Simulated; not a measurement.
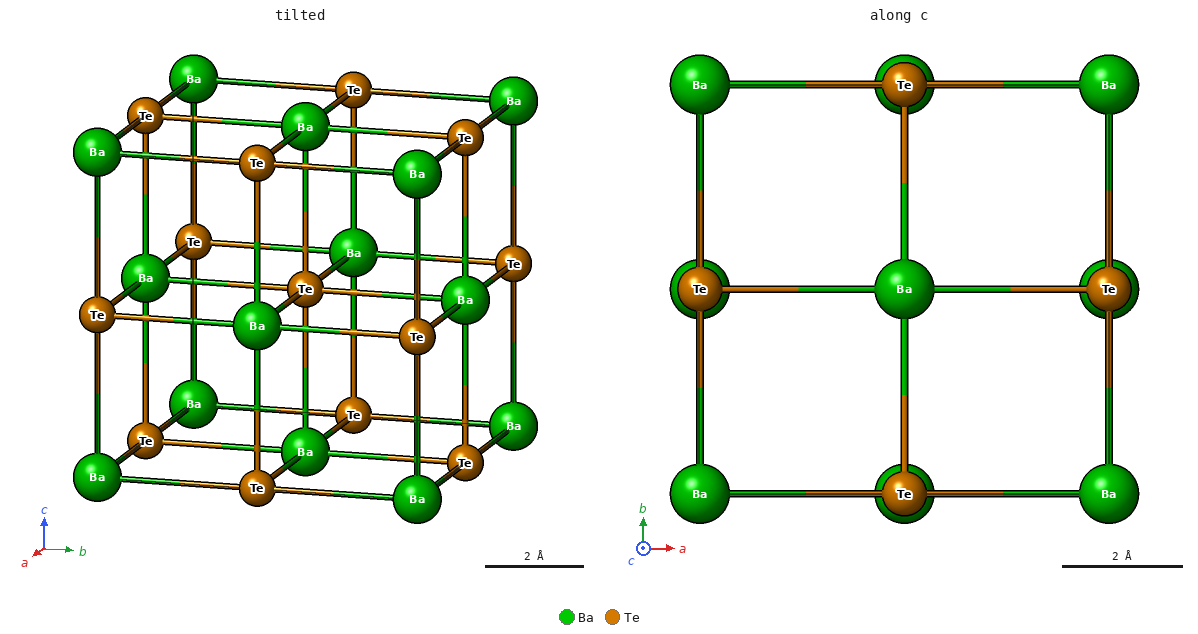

The crystal in a ball-and-stick representation, seen slightly off an axis and along the c axis. The edges of the conventional unit cell are marked.

Q: Read off the composition.

A: BaTe. The cell holds 4 Ba, 4 Te, counting shared atoms by their share.

Q: Lattice type?

A: Face-centred cubic.

Q: Structure type?

A: Rock salt (NaCl type).

Q: What is the coordination of Te?

A: Six Ba in an octahedral arrangement at about 3.4 Å.

Source of the structure: a structure as deposited in the Crystallography Open Database. Earlier steps of the study, as a rule a relaxation of our own, may have changed the cell and positions, so they can lie some per cent off the listed ones. A calculation with the program used it as input.

A run of the calculation behind this (2 atoms in its input) needed 44 s of wall time on one thread of Arm Neoverse V2, with a peak memory of 0.77 GiB. The host was shared with other jobs. The program was a development build.
